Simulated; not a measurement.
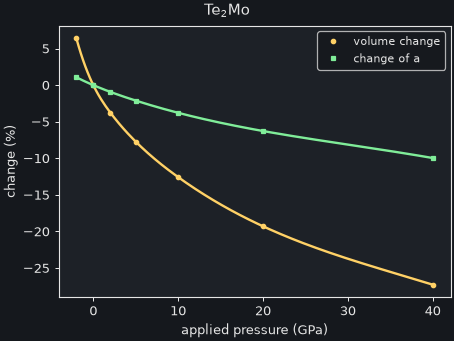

The plot gives the computed volume change and change of a against applied pressure for Te₂Mo, space group P6_3/mmc (No. 194).

Structure:
```
CELL_PARAMETERS angstrom
3.49697 0.00000 0.00000
-1.74849 3.02847 0.00000
0.00000 0.00000 13.70230
ATOMIC_POSITIONS crystal
Te 0.33333 0.66667 0.11736
Te 0.66667 0.33333 0.61743
Te 0.66667 0.33333 0.88264
Te 0.33333 0.66667 0.38257
Mo 0.33333 0.66667 0.75003
Mo 0.66667 0.33333 0.24997
```

How it was computed, with an electronic-structure code: volume, enthalpy and cell of a crystal along a series of hydrostatic pressures at zero temperature, keeping its symmetry; changes are against the given cell; the k mesh follows the cell and the gap; plane waves with PAW datasets, Γ-centred k mesh. Level: PBE with D3(BJ), no spin polarisation.

| setting | value |
| --- | --- |
| wave cutoff | 420 eV |
| occupations | Gaussian |
| k mesh at zero pressure | 12×12×2 |
| smearing width at zero pressure | 0.02 eV |

The change of b equals the change of a.

How does the volume change vary with applied pressure?

It falls from 6.42 % at applied pressure −2 GPa to −27.27 % at 40 GPa.

What does the change of a do across the range?

It falls from 1.08 % at applied pressure −2 GPa to −9.96 % at 40 GPa.

Note: a crossing between the sampled k points may be missed; narrow smearing for a metal; structure snapped to symmetry.

Run times: 7 timed runs behind this (inputs of 6 atoms) took 12 to 71 s of wall time each (median 54 s), on one thread of Intel Xeon 6975P-C (Granite Rapids). Of these: PBE+D3(BJ) cell relaxation, 12 s. Launch command: `dft run input.yaml --threads 1 --pin off --max-ram 2560MiB --backend cpu --events-out ev --progress --plain --runs-dir out`. The hosts were shared with other jobs. The program was a development build.
